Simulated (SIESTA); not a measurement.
## A series of single points on CsSnI3

System: CsSnI3 (5 atoms in the cell).
Method: Kohn-Sham DFT of a periodic cell, PBE, PseudoDojo 0.4 standard, converted to PSML, no spin polarisation (SIESTA 5.4.2).

The 7 runs differ only in the geometry, by an even scaling of the cell at fixed fractional positions. The structure derives from an entry of the Crystallography Open Database.

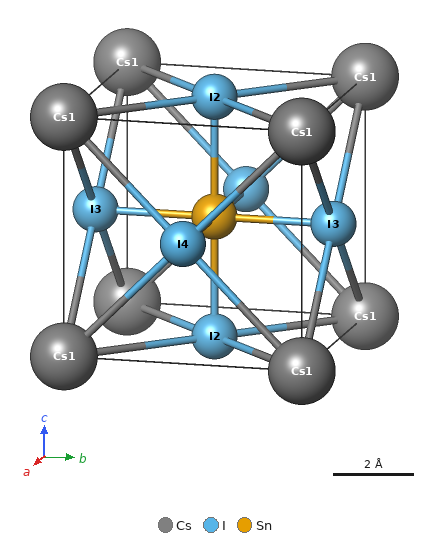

Figure 1. The structure of run 4 (ball-and-stick view of the cell of the calculation, seen slightly off an axis; atoms are numbered from 1 in the order of the input). An atom can appear more than once, as a periodic image.

**Input of run 4**
```
SystemName                      CsSnI3
SystemLabel                     CsSnI3
NumberOfSpecies                 3
NumberOfAtoms                   5
%block ChemicalSpeciesLabel
  1  55 Cs
  2  53 I
  3  50 Sn
%endblock ChemicalSpeciesLabel

LatticeConstant                 1.0 Ang
%block LatticeVectors
     6.2057000000     0.0000000000     0.0000000000
     0.0000000000     6.2057000000     0.0000000000
     0.0000000000     0.0000000000     6.2057000000
%endblock LatticeVectors
AtomicCoordinatesFormat         Fractional
%block AtomicCoordinatesAndAtomicSpecies
     0.0000000000     0.0000000000     0.0000000000  1  Cs
     0.5000000000     0.5000000000     0.0000000000  2  I
     0.5000000000     0.0000000000     0.5000000000  2  I
     0.0000000000     0.5000000000     0.5000000000  2  I
     0.5000000000     0.5000000000     0.5000000000  3  Sn
%endblock AtomicCoordinatesAndAtomicSpecies

%block kgrid.MonkhorstPack
    5   0   0  0.0
    0   5   0  0.0
    0   0   5  0.0
%endblock kgrid.MonkhorstPack
XC.Functional                   GGA
XC.Authors                      PBE
PAO.BasisSize                   DZP
PAO.EnergyShift                 0.003 Ry
Mesh.Cutoff                     500 Ry
OccupationFunction              FD
ElectronicTemperature           0.05 eV
MaxSCFIterations                120
SCF.MustConverge                false
SCF.Mixer.Method                Pulay
SCF.Mixer.Weight                0.25
SCF.Mixer.History               8
SCF.DM.Tolerance                5.0e-05
SCF.H.Tolerance                 1.0e-03 eV
WriteForces                     true
Charge.Mulliken                 end
Charge.Hirshfeld                end
Charge.Voronoi                  end
SaveRho                         true
SaveElectrostaticPotential      true
%block PAO.Basis
  Cs 5
  n=5 0 2
    4.696 0.000
  n=6 0 2
    9.500 0.000
  n=5 1 2
    5.738 0.000
  n=6 1 1
    9.500
  n=5 2 1
    7.000
  Sn 4
  n=5 0 2
    6.432 0.000
  n=5 1 2
    8.686 0.000
  n=4 2 2
    3.759 0.000
  n=5 2 1
    8.686
%endblock PAO.Basis
```

Command:
```bash
siesta CsSnI3.fdf > CsSnI3.out 2>&1
```

Lattice vectors (Å) and fractional positions of run 4:
```
   6.205700    0.000000    0.000000
   0.000000    6.205700    0.000000
   0.000000    0.000000    6.205700
Cs  0.000000  0.000000  0.000000
I   0.500000  0.500000  0.000000
I   0.500000  0.000000  0.500000
I   0.000000  0.500000  0.500000
Sn  0.500000  0.500000  0.500000
```

Run 2 has the same physical settings and fractional positions; its lattice vectors (Å) are:
```
   6.121829    0.000000    0.000000
   0.000000    6.121829    0.000000
   0.000000    0.000000    6.121829
```

**Results, with one run withheld**

```csv
run,volume per atom (Å³),"free energy per atom, from the lowest run given (meV)",pressure (GPa),gap on the mesh (eV)
1,44.929,27.64,2.04,1.71
2,45.885,?,?,?
3,46.841,9.24,1.10,1.74
4,47.797,3.93,0.69,1.76
5,48.753,0.95,0.33,1.78
6,49.709,0.00,0.00,1.80
7,50.665,0.87,−0.28,1.82
```

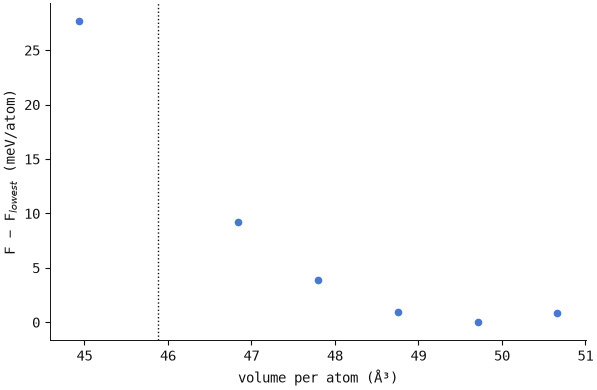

Figure 2. Free energy per atom of the runs given; the dotted line marks run 2.

Estimate the energy of run 2 from the others.

A cubic polynomial in V^(−2/3) (the Birch–Murnaghan form), fitted to the 6 runs given, misses them by at most 0.02 meV per atom. With x = V^(−2/3) − 0.07566 Å⁻², it reads F = 2.9413 + 3492.9 x + 1.0385e+06 x² + 3.0109e+06 x³ (meV per atom). At run 2 it gives 17.03 meV per atom, and the run itself gives 17.05. The slope of the fit gives a pressure −dF/dV of 1.53 GPa there, and the run prints 1.53 GPa. The fit has its minimum at 49.711 Å³ per atom, where V d²F/dV² gives 16 GPa: the bulk modulus at this level, since symmetry fixes the shape and the positions. The gap on the mesh goes, without turning, from 1.71 eV in run 1 to 1.82 eV in run 7; run 2 has 1.73 eV. These are gaps of this functional on this mesh, which can miss the band edges; they aren't the measured gap.

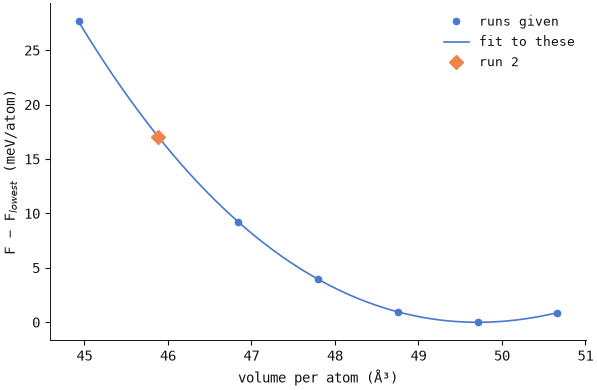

Figure 3. The fit and the withheld run.

**Some lines of the output (run 2)**
```
[...]
outcell: Cell volume (Ang**3)        :    229.4265
stepf: Fermi-Dirac step function
siesta: Etot    =     -3840.049976
siesta: FreeEng =     -3840.049976
        iscf     Eharris(eV)        E_KS(eV)     FreeEng(eV)     dDmax    Ef(eV) dHmax(eV)
siesta: E_KS(eV) =            -3840.3830
siesta: E_KS - E_eggbox =     -3840.3830
siesta: Etot    =     -3840.382996
siesta: FreeEng =     -3840.382996
siesta:         Fermi =      -4.065066
siesta: Cell volume =        229.426491 Ang**3
    Orbital volume contribution        =           5.890310 eV
```

Notes: Points of doubt noted for this run: mulliken charges mean little with such far-reaching orbitals. With a small basis of atomic orbitals these values can differ much from converged plane-wave results.

Timing: 7 timed runs behind this (PBE single point; inputs of 5 atoms) took 59 to 72 s of wall time each (median 65 s), on one thread of Arm Neoverse V1. The hosts were shared with other jobs, which can slow a run.
